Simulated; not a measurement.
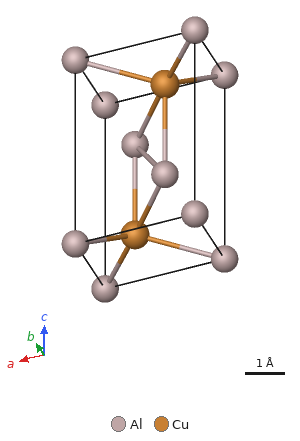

Normal modes of a crystal of Al3Cu2, at the zone centre. The picture is a ball-and-stick view of the cell of the calculation, seen from a free direction.

The calculation used DFT LDA, scalar-relativistic, plane waves, PAW. Settings: plane-wave cutoff 420 eV; k-point mesh 12 × 12 × 8; occupations fermi dirac; smearing width 0.15 eV; no spin polarisation.

The frequencies depend somewhat on the k-mesh and the smearing.

Question: Which optical modes does it have, at what frequencies, and is it stable there?

Answer: The calculation's cell holds 5 atoms, so there are 12 optical modes, in 8 levels. The optical modes span 2E_g + 2A₁g + 2A₂u + 2E_u. No level is unstable.

```csv
level,symmetry,frequency (cm⁻¹),activity
1,E_g,126,Raman-active
2,A₁g,157,Raman-active
3,A₂u,189,infrared-active
4,E_u,205,infrared-active
5,E_g,277,Raman-active
6,E_u,327,infrared-active
7,A₂u,329,infrared-active
8,A₁g,362,Raman-active
```

In this calculation the crystal has no gap, so free carriers would screen its infrared response.

The modes drawn as arrows (one member of each degenerate set), 6 of the levels:

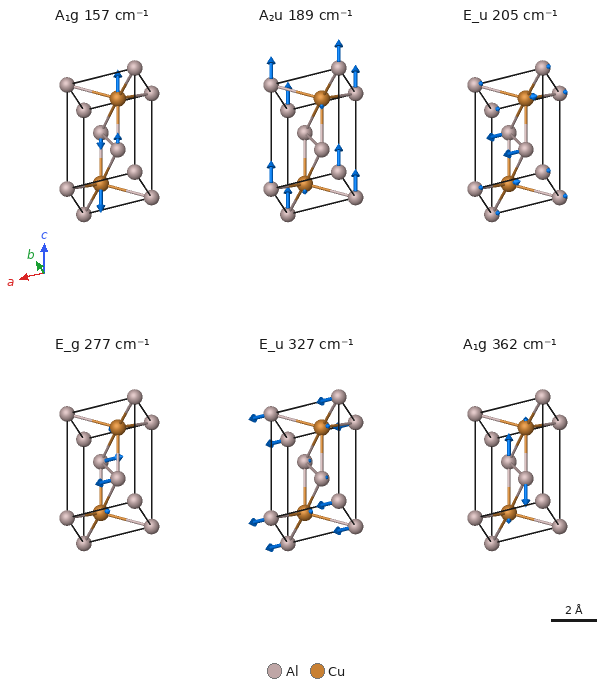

Time and hardware: a run of the LDA phonon calculation behind this needed 5 min of wall time on 2 threads of Arm Neoverse V1, with a peak memory of 2.2 GiB. The command was `dft run input.yaml --threads 2 --pin off --max-ram 7168MiB --backend cpu --events-out ev --progress --plain --runs-dir out`. The host was shared, and the program was a development build.
